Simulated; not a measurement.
# LaGePt: what the electrons do

Space group I4_1md. The cell comes from a database of computed structures, not from a measurement.

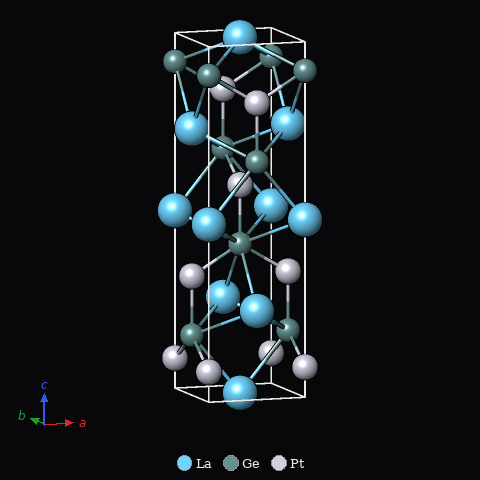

The conventional cell.

The calculation's input:

```
crystal:
  lattice:
    - [0.0, -4.27944074, 0.0]
    - [4.27944074, 0.0, 0.0]
    - [-2.13972037, 2.13972037, 7.54132906]
  atoms:
    - { symbol: La, position: [0.49988497, 0.99988497, 0.99976994] }
    - { symbol: La, position: [0.74988497, 0.74988497, 0.49976994] }
    - { symbol: Ge, position: [0.91914145, 0.41914145, 0.8382829] }
    - { symbol: Ge, position: [0.16914145, 0.16914145, 0.3382829] }
    - { symbol: Pt, position: [0.08497258, 0.58497258, 0.16994516] }
    - { symbol: Pt, position: [0.33497258, 0.33497258, 0.66994516] }
basis:
  ecutwfc: 500
  fft_grid_basis: typed
kpoints:
  mp_grid: { grid: [8, 8, 8] }
hamiltonian:
  xc: pbe
  pseudopotentials: { kind: paw }
scf:
  occupations: { method: gaussian, width: 0.05 }
output:
  forces: true
  stress: true
  eigenvalues: true
  bader: true
  write_density: true
  volumetric_format: npy
  elf: true
```

Run with:

```sh
dft run input.yaml --threads 2 --pin off --max-ram 4096MiB --backend cpu --events-out ev --progress --plain --runs-dir out
```

The picture shows the conventional cell (a = 4.28 Å, b = 4.28 Å, c = 15.08 Å, α = 90.00°, β = 90.00°, γ = 90.00°).

Level of theory: DFT PBE, scalar-relativistic, plane waves, PAW.

Core electrons are frozen (PAW), so the maps are meaningful between the atoms, not at the nuclei.

### 1. Bonding charge

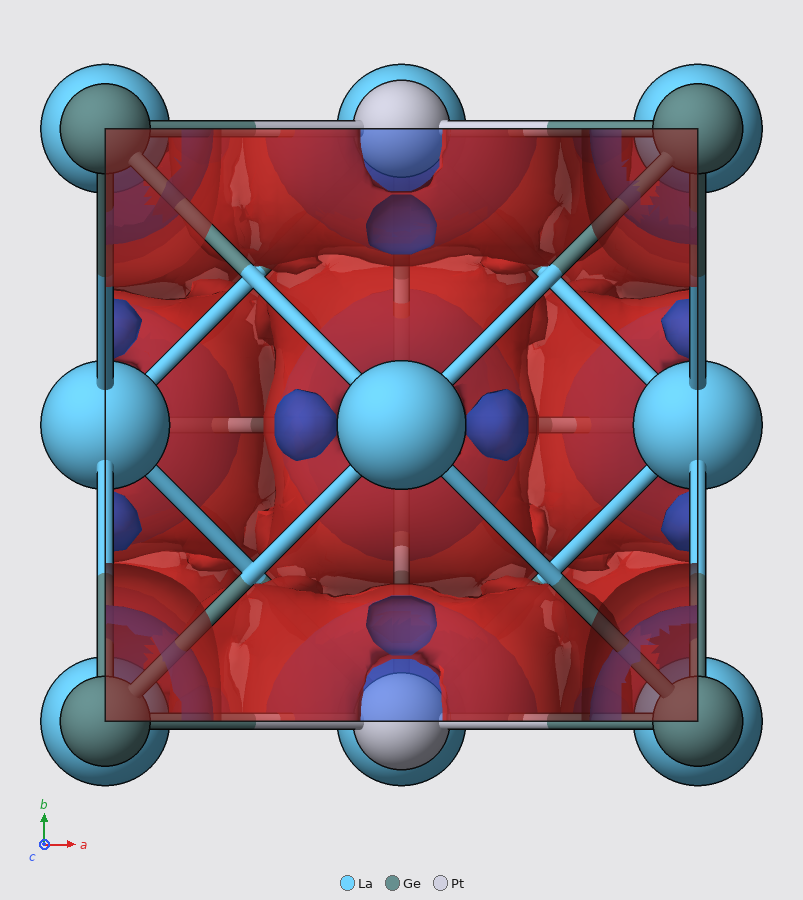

Deformation density (self-consistent density less superposed neutral spherical atoms): red surfaces at +0.03 and blue ones at −0.03 e/Å³, in the conventional cell seen along the c axis (the regions close to the nuclei are left out). Cores are masked to 1.0 Å (La), 0.8 Å (Ge) and 0.9 Å (Pt).

**Describe the bonding charge.**

Ge–Pt (2.49 Å): Δρ is +0.08 e/Å³ at the midpoint, where it peaks: bond charge of a polar bond.
Ge–La (3.26 Å): Δρ is about zero at the midpoint.
La–Pt (3.28 Å): Δρ is +0.02 e/Å³ at the midpoint.
Over the whole cell, outside the masked cores, the largest gain, 0.09 e/Å³, lies 1.1 Å from a germanium nucleus and 1.4 Å from a platinum one, and the largest loss lies at the edge of the masked core of Pt.
The rearranged charge, half the integral of |Δρ|, is about 0.23 e an atom.
Bader charges: La +1.55, Ge −0.27 and Pt −1.28 e. Among metals such charges hang on how the charge between the atoms is shared out.

### 2. Taking out a sublattice

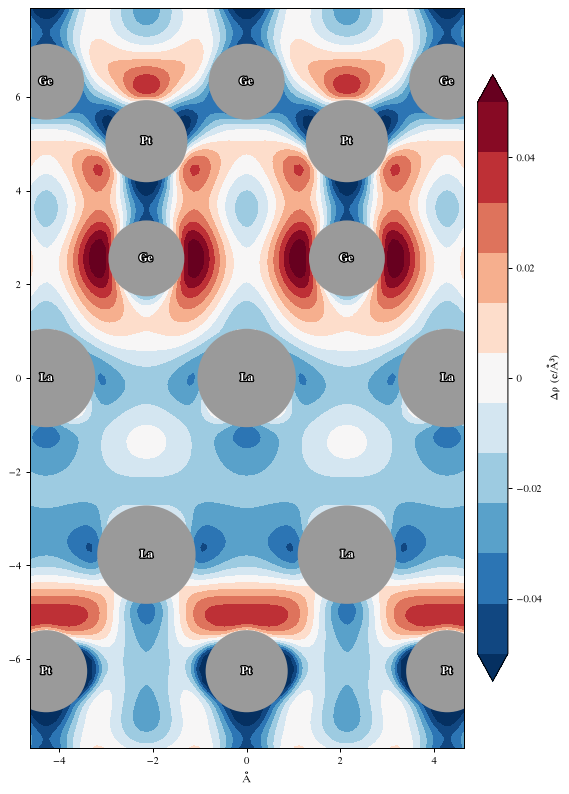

Density of the crystal less the densities of its La sublattice and of the rest (Ge and Pt), each computed alone with the atoms in place (the rest with spin, the La sublattice without): a map on the (100) plane of the conventional cell, with grey discs over the atomic cores. Cores are masked to 1.0 Å (La), 0.8 Å (Ge) and 0.9 Å (Pt).

**How does charge move when the La sublattice is put in?**

Over the whole cell, outside the masked cores, the largest gain, 0.06 e/Å³, lies 1.1 Å from a germanium nucleus, and the largest loss lies at the edge of the masked core of Pt.
About 0.6 e is rearranged for each La atom.
By Bader's partition La carries +1.55 e, so it gives electrons to the rest. Among metals such charges hang on how the charge between the atoms is shared out.

**How much energy binds the La sublattice to the rest, with both frozen?**

E(crystal) − E(La sublattice) − E(rest) is −5.3 eV for each La atom (negative: bound). The references are the frozen sublattices, not the elements, so this isn't a formation energy. A moment in a sublattice run without spin would make it less negative.

### 3. Moving an atom

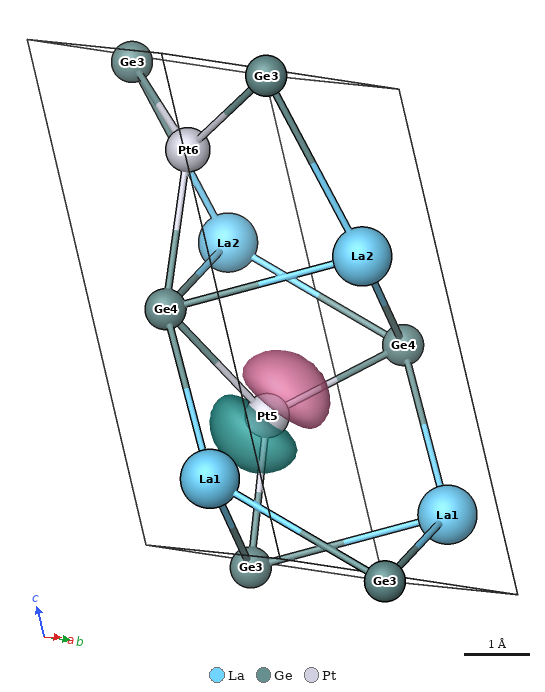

LaGePt: one atom of the 6-atom cell (and its periodic copies) was moved a little. Density after less density before, teal at +0.6 and pink at −0.6 e/Å³, seen at an oblique angle; cell a = 4.28 Å, b = 4.28 Å, c = 8.13 Å, α = 105.27°, β = 105.27°, γ = 90.00°. The lobes lie largely inside the PAW sphere, where the density is a smoothed one.

**Find the displaced atom and its direction.**

Pt5 moved towards the teal lobe, down and to the left in the picture. In the run the shift was 0.15 Å roughly along [−1 −1 −1] in the axes of the cell drawn.

**How much does the computed force on the atom change?**

The force on it changes by 1.37 eV/Å along the move, against it: a stiffness of about 9.2 eV/Å² for this sublattice shift.

Timing: 4 timed runs behind this (inputs of 2 to 6 atoms) needed 9 s to 2.3 min of wall time each, on 2 threads of Arm Neoverse V2. The hosts were shared with other jobs. The program was a development build.
